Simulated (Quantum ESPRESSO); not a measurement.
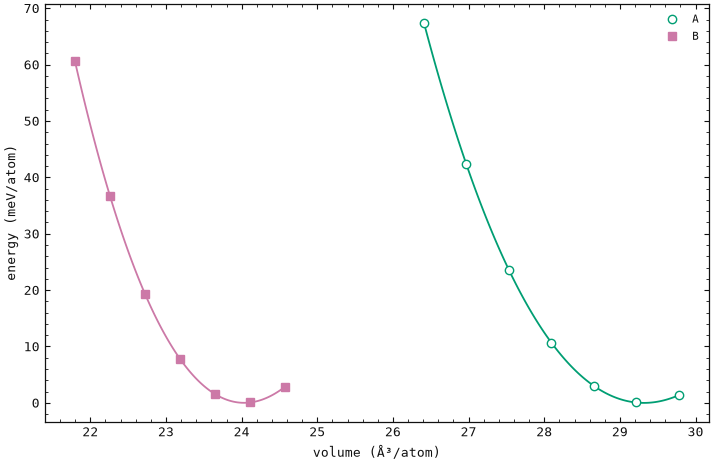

The figure compares two calculations of the energy against volume, each curve from its own zero. The first is for YTe, space group Fm-3m (No. 225).

The cell holds 2 atoms.

How it was computed, with Quantum ESPRESSO 7.5: plane-wave DFT, no spin polarisation; energies at scaled volumes of the given cell, shape and fractions fixed, counted from the fit's minimum, third-order Birch-Murnaghan fit. Level: PBE.

- k mesh: 8×8×8
- occupations: Fermi–Dirac
- smearing width: 0.05 eV
- potentials: SSSP 1.3 efficiency PBE
- wave cutoff: 748.3 eV
- density cutoff: 5987 eV

In the second, Te is replaced by Se on all its sites, which gives YSe in the same structure.

> Which of A and B is the second calculation, and what did the change do?

B. The equilibrium volume falls from 29.32 to 24.03 Å³/atom (−18 %) and the bulk modulus rises from 62.3 to 78.4 GPa (+26 %).

V0 and the bulk modulus come from third-order Birch–Murnaghan fits.

Timing: of two timed runs behind this (PBE equation of state; inputs of 2 atoms), the shorter took 2.6 min of wall time and the longer 2.9 min, on one thread of Arm Neoverse V2 or Intel Xeon Platinum 8488C (Sapphire Rapids). The hosts were shared with other jobs, which can slow a run.
